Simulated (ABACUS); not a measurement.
# A series of single points on MgB2

System: MgB2 (P6/mmm, 3 atoms in the cell).
Method: Kohn-Sham DFT of a periodic cell, PBEsol, PseudoDojo NC SR 0.4.1 PBEsol standard, no spin polarisation (ABACUS 3.10.1).

The 7 runs differ only in the geometry, by an even scaling of the cell at fixed fractional positions. The structure derives from an entry of the Crystallography Open Database.

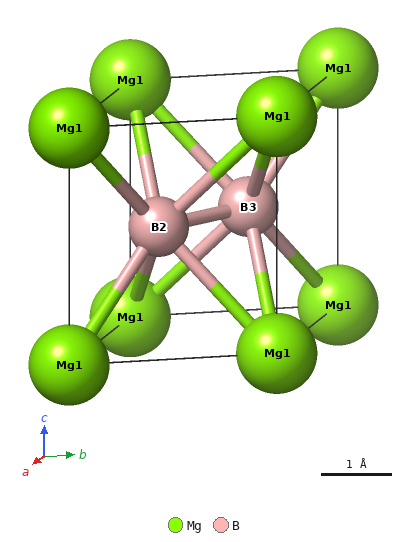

Figure 1. The structure of run 4 (ball-and-stick view of the cell of the calculation, seen slightly off an axis; atoms are numbered from 1 in the order of the input). An atom can appear more than once, as a periodic image.

## Input of run 4
```
INPUT_PARAMETERS
suffix              MgB2
calculation         scf
basis_type          pw
pseudo_dir          ./
symmetry            1
dft_functional      pbesol
ecutwfc             84
pseudo_rcut         7
nspin               1
nbands              12
ks_solver           dav
smearing_method     fd
smearing_sigma      0.00367493
scf_thr             1e-08
scf_nmax            100
mixing_type         broyden
mixing_beta         0.7
cal_force           1
cal_stress          1
kpar                4
```

## File STRU of run 4
```
ATOMIC_SPECIES
Mg 24.3050 Mg.upf
B 10.8100 B.upf

LATTICE_CONSTANT
1.8897261246

LATTICE_VECTORS
3.0850000000 0.0000000000 0.0000000000
-1.5425000000 2.6716883707 0.0000000000
0.0000000000 0.0000000000 3.5230000000

ATOMIC_POSITIONS
Direct

Mg
0.0
1
0.0000000000 0.0000000000 0.0000000000 1 1 1

B
0.0
2
0.6666666667 0.3333333333 0.5000000000 1 1 1
0.3333333333 0.6666666667 0.5000000000 1 1 1
```

## File KPT of run 4
```
K_POINTS
0
Gamma
10 10 8 0 0 0
```

Command:
```bash
OMP_NUM_THREADS=1 mpirun -np 4 abacus > log
```

Run 3 differs from it as follows:
```diff
-3.0850000000 0.0000000000 0.0000000000
--1.5425000000 2.6716883707 0.0000000000
-0.0000000000 0.0000000000 3.5230000000
+3.0642946782 0.0000000000 0.0000000000
+-1.5321473391 2.6537570360 0.0000000000
+0.0000000000 0.0000000000 3.4993549923
```

## Results, with one run withheld

| run | volume per atom (Å³) | free energy per atom, from the lowest run given (meV) | pressure (GPa) |
| --- | --- | --- | --- |
| 1 | 9.098 | 7.91 | 7.44 |
| 2 | 9.292 | 1.15 | 3.76 |
| 3 | 9.485 | ? | ? |
| 4 | 9.679 | 0.00 | −2.64 |
| 5 | 9.873 | 4.88 | −5.42 |
| 6 | 10.066 | 12.98 | −7.96 |
| 7 | 10.260 | 24.00 | −10.27 |

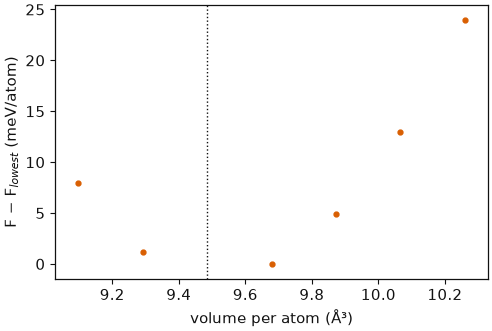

Figure 2. Free energy per atom of the runs given; the dotted line marks run 3.

Fit the runs given and predict run 3.

A cubic polynomial in V^(−2/3) (the Birch–Murnaghan form), fitted to the 6 runs given, misses them by at most 0.02 meV per atom. With x = V^(−2/3) − 0.21991 Å⁻², it reads F = 0.30791 − 1195 x + 2.1049e+05 x² − 2.013e+05 x³ (meV per atom). At run 3 it gives −1.36 meV per atom, and the run itself gives −1.36. The slope of the fit gives a pressure −dF/dV of 0.43 GPa there, and the run prints 0.42 GPa. The fit has its minimum at 9.511 Å³ per atom, where V d²F/dV² gives 155 GPa. Cell shape and fractional positions are held, so this is the stiffness under even scaling; the relaxed bulk modulus wasn't computed.

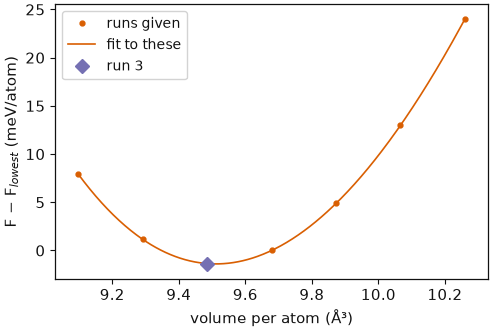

Figure 3. The fit and the withheld run.

## Some lines of the output (run 3)
```
[...]
                          Volume (Bohr^3) = 192.033
                             Volume (A^3) = 28.4563
 E_Fermi        0.6223691707         8.4677669806
 E_Fermi        0.6979477064         9.4960657125
 E_Fermi        0.6901052151         9.3893631444
 E_Fermi        0.6916084953         9.4098163207
 E_Fermi        0.6912205673         9.4045382907
 E_KS(sigma->0) -130.3862039399      -1773.9953141723
 E_Fermi        0.6911675144         9.4038164681
 final etot is -1773.9985806 eV
 EFERMI = 9.4038164681 eV
 TOTAL-PRESSURE: 4.220728 KBAR
 !FINAL_ETOT_IS -1773.9985805610922398 eV
```

Cost: 7 timed runs behind this (PBEsol equation of state; inputs of 3 atoms) needed 6 to 6.8 s of wall time each (median 6.2 s), on 4 MPI ranks of Intel Xeon Platinum 8488C (Sapphire Rapids). The hosts were shared with other jobs, which can slow a run.
